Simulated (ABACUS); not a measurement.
**Geometry relaxation of SrO (part 1 of 3)**

System: SrO (Fm-3m, 2 atoms in the cell).
Method: Kohn-Sham DFT of a periodic cell, PBE, PseudoDojo NC SR 0.5 PBE stringent, no spin polarisation (ABACUS 3.10.1).

The structure derives from an entry of the Crystallography Open Database.

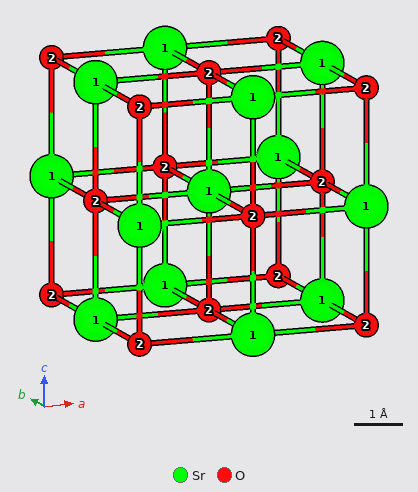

**Figure 1.** The structure as given in the input (ball-and-stick view of the cell 4 times as large as that of the calculation, set on its symmetry axes, seen slightly off an axis; atoms are numbered from 1 in the order of the input).

Key numbers

| quantity | value |
| --- | --- |
| outcome | converged |
| space group (tolerance 0.01 Å) | Fm-3m (225) |
| electrons treated | 16 |
| free energy | −1385.6921 eV |
| Fermi energy | 8.961 eV |
| pressure | 0.00 GPa |
| final volume | 35.49 Å³ |
| largest force (length of the vector) at the end | under 0.001 eV/Å |
| final cell | a = 3.689 Å, b = 3.689 Å, c = 3.689 Å, α = 60.00°, β = 60.00°, γ = 60.00° |
| hardware | 4 threads of Intel Xeon @ 2.50GHz (Skylake/Cascade Lake), 16 GiB of memory available, shared host |

Remarks

Points of doubt noted for this run: home made orbitals.

The input
```
INPUT_PARAMETERS
suffix              SrO
calculation         cell-relax
basis_type          lcao
pseudo_dir          ./
orbital_dir         ./
symmetry            1
dft_functional      pbe
ecutwfc             100
pseudo_rcut         10
nspin               1
nbands              12
ks_solver           genelpa
smearing_method     fd
smearing_sigma      0.00367493
scf_thr             1e-07
scf_nmax            100
mixing_type         broyden
mixing_beta         0.7
cal_force           1
cal_stress          1
out_mul             1
relax_nmax          60
force_thr_ev        0.02
relax_method        cg
out_stru            1
stress_thr          0.5
```

File STRU
```
ATOMIC_SPECIES
Sr 87.6200 Sr.upf
O 15.9990 O.upf

NUMERICAL_ORBITAL
Sr_confined-atom_9au_3s2p2d.orb
O_confined-atom_6au_2s2p1d.orb

LATTICE_CONSTANT
1.8897261246

LATTICE_VECTORS
0.0000000000 2.5663000000 2.5663000000
2.5663000000 0.0000000000 2.5663000000
2.5663000000 2.5663000000 0.0000000000

ATOMIC_POSITIONS
Direct

Sr
0.0
1
0.5000000000 0.5000000000 0.5000000000 1 1 1

O
0.0
1
0.0000000000 0.0000000000 0.0000000000 1 1 1
```

File KPT
```
K_POINTS
0
Gamma
8 8 8 0 0 0
```

Command:
```bash
OMP_NUM_THREADS=1 mpirun -np 4 abacus > log
```

What the program printed
```
ABACUS v3.10.1

               Atomic-orbital Based Ab-initio Computation at UStc

 ------------------------------------------------------------------------------------

 READING GENERAL INFORMATION
                           global_out_dir = OUT.SrO/
                           global_in_card = INPUT
                               pseudo_dir = ./
                              orbital_dir = ./
                                    DSIZE = 4
                                    GSIZE = 1

 READING UNITCELL INFORMATION
                                    ntype = 2
                  lattice constant (Bohr) = 1.88973
              lattice constant (Angstrom) = 1

 READING ATOM TYPE 1
                               atom label = Sr
                      L=0, number of zeta = 3
                      L=1, number of zeta = 2
                      L=2, number of zeta = 2
             number of atom for this type = 1

 READING ATOM TYPE 2
                               atom label = O
                      L=0, number of zeta = 2
                      L=1, number of zeta = 2
                      L=2, number of zeta = 1
             number of atom for this type = 1

                        TOTAL ATOM NUMBER = 2
DIRECT COORDINATES
    atom                   x                   y                   z     mag                  vx                  vy                  vz
taud_Sr1            0.5000000000        0.5000000000        0.5000000000  0.0000        0.0000000000        0.0000000000        0.0000000000
taud_O1            0.0000000000        0.0000000000        0.0000000000  0.0000        0.0000000000        0.0000000000        0.0000000000

                          Volume (Bohr^3) = 228.112
                             Volume (A^3) = 33.8027

 Lattice vectors: (Cartesian coordinate: in unit of a_0)
                   +0             +2.5663             +2.5663
              +2.5663                  +0             +2.5663
              +2.5663             +2.5663                  +0
 Reciprocal vectors: (Cartesian coordinate: in unit of 2 pi/a_0)
            -0.194833           +0.194833           +0.194833
            +0.194833           -0.194833           +0.194833
            +0.194833           +0.194833           -0.194833
 The esolver type has been set to : ksdft_lcao

                PAO radial cut off (Bohr) = 10

 Read in pseudopotential file is Sr.upf
                     pseudopotential type = NC
          exchange-correlation functional = PBE
                 nonlocal core correction = 1
                        valence electrons = 10
                                     lmax = 2
                           number of zeta = 3
                     number of projectors = 6
                           L of projector = 0
                           L of projector = 0
                           L of projector = 1
                           L of projector = 1
                           L of projector = 2
                           L of projector = 2
                PAO radial cut off (Bohr) = 10

 Read in pseudopotential file is O.upf
                     pseudopotential type = NC
          exchange-correlation functional = PBE
                 nonlocal core correction = 1
                        valence electrons = 6
                                     lmax = 2
                           number of zeta = 2
                     number of projectors = 5
                           L of projector = 0
                           L of projector = 0
                           L of projector = 1
                           L of projector = 1
                           L of projector = 2
     initial pseudo atomic orbital number = 9

 SETUP THE ELECTRONS NUMBER
            electron number of element Sr = 10
      total electron number of element Sr = 10
             electron number of element O = 6
       total electron number of element O = 6
            AUTOSET number of electrons:  = 16
                           occupied bands = 8
                                   NLOCAL = 32
                                   NBANDS = 12
                                   NBANDS = 12
                                   NLOCAL = 32

%%%%%%%%%%%%%%%%%%%%%%%%%%%%%%%%%%%%%%%%%%%%%%%%%%%%%%%%%%%%%%%%%%%%%%%%%%%%%%%%%%%%%%%%%%%%%%%%%%%%%%%%%%
 Warning: the number of valence electrons in pseudopotential > 2 for Sr: [Kr] 5s2
 Pseudopotentials with additional electrons can yield (more) accurate outcomes, but may be less efficient.
 If you're confident that your chosen pseudopotential is appropriate, you can safely ignore this warning.
%%%%%%%%%%%%%%%%%%%%%%%%%%%%%%%%%%%%%%%%%%%%%%%%%%%%%%%%%%%%%%%%%%%%%%%%%%%%%%%%%%%%%%%%%%%%%%%%%%%%%%%%%%

 SETUP THE PLANE WAVE BASIS
 energy cutoff for charge/potential (unit:Ry) = 400
            fft grid for charge/potential = [ 45, 45, 45 ]
                        fft grid division = [ 3, 3, 3 ]
        big fft grid for charge/potential = [ 15, 15, 15 ]
                                     nbxx = 900
                                     nrxx = 24300

 SETUP PLANE WAVES FOR CHARGE/POTENTIAL
                    number of plane waves = 30827
                         number of sticks = 1285

 PARALLEL PW FOR CHARGE/POTENTIAL
     PROC   COLUMNS(POT)             PW
        1            321           7706
        2            322           7710
        3            321           7706
        4            321           7705
 --------------- sum -------------------
        4           1285          30827
                            number of |g| = 320
                                  max |g| = 36.1378
                                  min |g| = 0.11388

----------- Double Check Mixing Parameters Begin ------------
mixing_type: broyden
mixing_beta: 0.7
mixing_gg0: 1
mixing_gg0_min: 0.1
mixing_ndim: 8
----------- Double Check Mixing Parameters End ------------

 LATTICE VECTORS: (CARTESIAN COORDINATE: IN UNIT OF A0)
                   +0             +2.5663             +2.5663
              +2.5663                  +0             +2.5663
              +2.5663             +2.5663                  +0
                       right hand lattice = 1
                                   NORM_A = 3.6293
                                   NORM_B = 3.6293
                                   NORM_C = 3.6293
                           ALPHA (DEGREE) = 60
                           BETA  (DEGREE) = 60
                           GAMMA (DEGREE) = 60

 The lattice vectors have been changed (STRU_SIMPLE.cif)

(for optimal symmetric configuration:)
                             BRAVAIS TYPE = 3
                     BRAVAIS LATTICE NAME = 03. Cubic F (face-centered)
                                    ibrav = 3
                                    IBRAV = 3
                                  BRAVAIS = FACE CENTERED CUBIC
                       LATTICE CONSTANT A = 5.1326
Original cell was already a primitive cell.
                        ROTATION MATRICES = 48
              PURE POINT GROUP OPERATIONS = 48
                   SPACE GROUP OPERATIONS = 48
                              POINT GROUP = O_h
               POINT GROUP IN SPACE GROUP = O_h

 SETUP K-POINTS
                                    nspin = 1
                   Input type of k points = Monkhorst-Pack(Gamma)
                                   nkstot = 512
                       right hand lattice = 1
(for reciprocal lattice: )
                             BRAVAIS TYPE = 2
                     BRAVAIS LATTICE NAME = 02. Cubic I (body-centered)
                                    ibrav = 2
                       right hand lattice = 1
(for k-lattice: )
                             BRAVAIS TYPE = 2
                     BRAVAIS LATTICE NAME = 02. Cubic I (body-centered)
                                    ibrav = 2
                       right hand lattice = 1
                        ROTATION MATRICES = 48
                               nkstot_ibz = 29
K-POINTS REDUCTION ACCORDING TO SYMMETRY
     IBZ    DIRECT_X    DIRECT_Y    DIRECT_Z  WEIGHT  ibz2bz
       1  0.00000000  0.00000000  0.00000000  0.0020       0
       2  0.12500000  0.12500000  0.12500000  0.0156       1
       3  0.25000000  0.25000000  0.25000000  0.0156       2
       4  0.37500000  0.37500000  0.37500000  0.0156       3
       5  0.50000000  0.50000000  0.50000000  0.0078       4
       6  0.12500000  0.12500000  0.00000000  0.0117       9
       7  0.25000000  0.25000000  0.12500000  0.0469      10
       8  0.37500000  0.37500000  0.25000000  0.0469      11
       9  0.50000000  0.50000000  0.37500000  0.0469      12
      10  0.50000000  0.37500000  0.37500000  0.0469      13
      11  0.37500000  0.25000000  0.25000000  0.0469      14
      12  0.12500000  0.12500000  0.25000000  0.0234      15
      13  0.25000000  0.25000000  0.00000000  0.0117      18
      14  0.37500000  0.37500000  0.12500000  0.0469      19
      15  0.50000000  0.50000000  0.25000000  0.0469      20
      16 -0.37500000  0.37500000  0.37500000  0.0469      21
      17  0.50000000  0.25000000  0.25000000  0.0234      22
      18  0.37500000  0.37500000  0.00000000  0.0117      27
      19  0.50000000  0.50000000  0.12500000  0.0469      28
      20 -0.25000000  0.37500000  0.37500000  0.0234      29
      21  0.50000000  0.50000000  0.00000000  0.0059      36
      22  0.37500000  0.25000000  0.12500000  0.0469      83
      23  0.50000000  0.37500000  0.25000000  0.0938      84
      24  0.50000000  0.37500000 -0.37500000  0.0469      85
      25  0.50000000  0.37500000  0.12500000  0.0469      92
      26  0.50000000  0.37500000 -0.25000000  0.0938      93
      27 -0.37500000  0.37500000  0.25000000  0.0469      94
      28 -0.12500000  0.50000000  0.37500000  0.0234     101
      29  0.50000000  0.25000000 -0.25000000  0.0117     166

                               nkstot now = 29
[... K-POINTS DIRECT COORDINATES: 29 rows ...]

           k-point number in this process = 29
       minimum distributed K point number = 29
[... stars of the k points ...]

[... K-POINTS CARTESIAN COORDINATES: 29 rows ...]

[... K-POINTS DIRECT COORDINATES: 29 rows ...]

 SETUP PLANE WAVES FOR WAVE FUNCTIONS
     energy cutoff for wavefunc (unit:Ry) = 100
              fft grid for wave functions = [ 45, 45, 45 ]
                    number of plane waves = 4957
                         number of sticks = 379

 PARALLEL PW FOR WAVE FUNCTIONS
     PROC   COLUMNS(POT)             PW
        1             95           1240
        2             94           1238
        3             95           1240
        4             95           1239
 --------------- sum -------------------
        4            379           4957

 SET NONLOCAL PSEUDOPOTENTIAL PROJECTORS
 SET NONLOCAL PSEUDOPOTENTIAL PROJECTORS
 max number of nonlocal projetors among all species is 6

 -------------------------------------------
 STEP OF RELAXATION : 1
 -------------------------------------------

 SETUP SEARCHING RADIUS FOR PROGRAM TO SEARCH ADJACENT ATOMS
                  longest orb rcut (Bohr) = 9
   longest nonlocal projector rcut (Bohr) = 1.54
                     search radius (Bohr) = 21.1
              searching radius is (Bohr)) = 21.1
         searching radius unit is (Bohr)) = 1.89
                         PeriodicBoundary = 1
                        Radius(unit:lat0) = 11.2
                                   glayer = [ 5, 5, 5 ]
                             glayer_minus = [ 4, 4, 4 ]

Find the coordinate range of the input atom(unit:lat0).
                                  min_tau = [ -20.5, -20.5, -20.5 ]
                                  max_tau = [ 23.1, 23.1, 23.1 ]
                                BoxNumber = [ 9, 9, 9 ]

 SETUP EXTENDED REAL SPACE GRID FOR GRID INTEGRATION
                          real space grid = [ 45, 45, 45 ]
                 big cell numbers in grid = [ 15, 15, 15 ]
             meshcell numbers in big cell = [ 3, 3, 3 ]
                        extended fft grid = [ 25, 25, 25 ]
                dimension of extened grid = [ 66, 66, 66 ]
                            UnitCellTotal = 125
              Atom number in sub-FFT-grid = 2
    Local orbitals number in sub-FFT-grid = 32
                                ParaV.nnr = 19440
                                 init_chg = atomic

 LCAO ALGORITHM --------------- ION=   1  ELEC=   1--------------------------------

 Density error is 0.136773851835
----------------------------------------------------------
     Energy           Rydberg                 eV
----------------------------------------------------------
 E_KohnSham     -101.5683062269      -1381.9077008948
 E_Harris       -98.6546683197       -1342.2656234476
 E_Fermi        0.6277060778         8.5403793277
----------------------------------------------------------

 LCAO ALGORITHM --------------- ION=   1  ELEC=   2--------------------------------

 Density error is 0.154345717476
----------------------------------------------------------
     Energy           Rydberg                 eV
----------------------------------------------------------
 E_KohnSham     -101.6749342795      -1383.3584499769
 E_Harris       -106.0958488685      -1443.5080787583
 E_Fermi        0.8093094198         11.0112195545
----------------------------------------------------------

 LCAO ALGORITHM --------------- ION=   1  ELEC=   3--------------------------------

 Density error is 0.0276823154423
----------------------------------------------------------
     Energy           Rydberg                 eV
----------------------------------------------------------
 E_KohnSham     -101.8472767395      -1385.7032894405
 E_Harris       -101.8234157715      -1385.3786443150
 E_Fermi        0.7254779146         9.8706334115
----------------------------------------------------------

 LCAO ALGORITHM --------------- ION=   1  ELEC=   4--------------------------------

 Density error is 0.0391178981993
----------------------------------------------------------
     Energy           Rydberg                 eV
----------------------------------------------------------
 E_KohnSham     -101.8391387445      -1385.5925663375
 E_Harris       -102.6385446835      -1396.4690421234
 E_Fermi        0.7585909608         10.3211595178
----------------------------------------------------------

 LCAO ALGORITHM --------------- ION=   1  ELEC=   5--------------------------------

 Density error is 0.00388491372612
----------------------------------------------------------
     Energy           Rydberg                 eV
----------------------------------------------------------
 E_KohnSham     -101.8447330174      -1385.6686803248
 E_Harris       -101.9109682459      -1386.5698568411
 E_Fermi        0.7215673753         9.8174277950
----------------------------------------------------------

 LCAO ALGORITHM --------------- ION=   1  ELEC=   6--------------------------------

 Density error is 0.000605564022653
----------------------------------------------------------
     Energy           Rydberg                 eV
----------------------------------------------------------
 E_KohnSham     -101.8447698289      -1385.6691811713
 E_Harris       -101.8560472676      -1385.8226185971
 E_Fermi        0.7231912406         9.8395216159
----------------------------------------------------------

 LCAO ALGORITHM --------------- ION=   1  ELEC=   7--------------------------------

 Density error is 9.99689084308e-05
----------------------------------------------------------
     Energy           Rydberg                 eV
----------------------------------------------------------
 E_KohnSham     -101.8447712011      -1385.6691998412
 E_Harris       -101.8462789442      -1385.6897137390
 E_Fermi        0.7234928021         9.8436245700
----------------------------------------------------------

 LCAO ALGORITHM --------------- ION=   1  ELEC=   8--------------------------------

 Density error is 4.67573072745e-06
```
